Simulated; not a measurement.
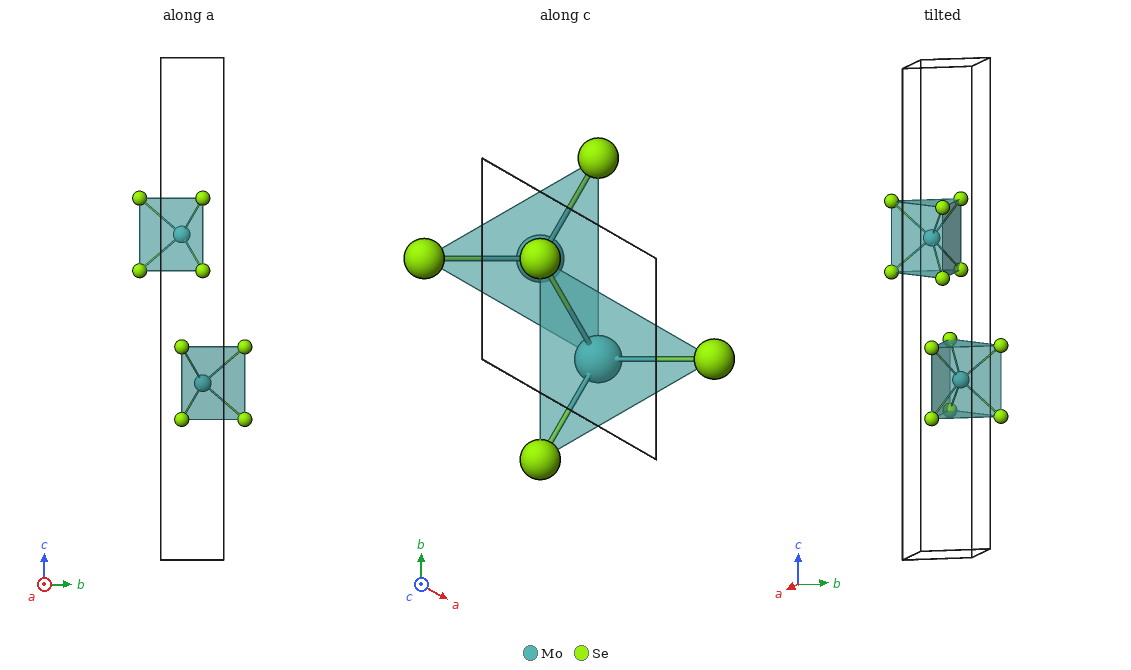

The crystal in a polyhedral representation, seen along the a axis, along the c axis and slightly off an axis. The outline marks the simulation cell. A few atoms beyond the faces are included. Cell: a = 3.321 Å, b = 3.321 Å, c = 22.894 Å, α = 90.00°, β = 90.00°, γ = 120.00°.

- Its composition is MoSe2.
- Atoms per cell: 6 (2 Mo, 4 Se).
- The polyhedra are MoSe6 trigonal prisms; they share edges.
- The coordination shell of Mo holds six Se in a trigonal prismatic arrangement at about 2.5 Å. The Se atoms are each bonded to three Mo in a trigonal pyramidal arrangement at about 2.5 Å. Some metal-metal contacts may not be counted.
- The contacts within bonding distance build MoSe2 layers parallel to (001).

The structure comes from a structure listed in the Materials Project. Earlier steps of the study may have refined or changed the cell and positions. A calculation with the program used it as input.

A run of the PBEsol single point behind this (6 atoms in its input) took 14 s (wall time) on one thread of Arm Neoverse V2, with a peak memory of 0.57 GiB. The host was shared with other jobs. The program was a development build.
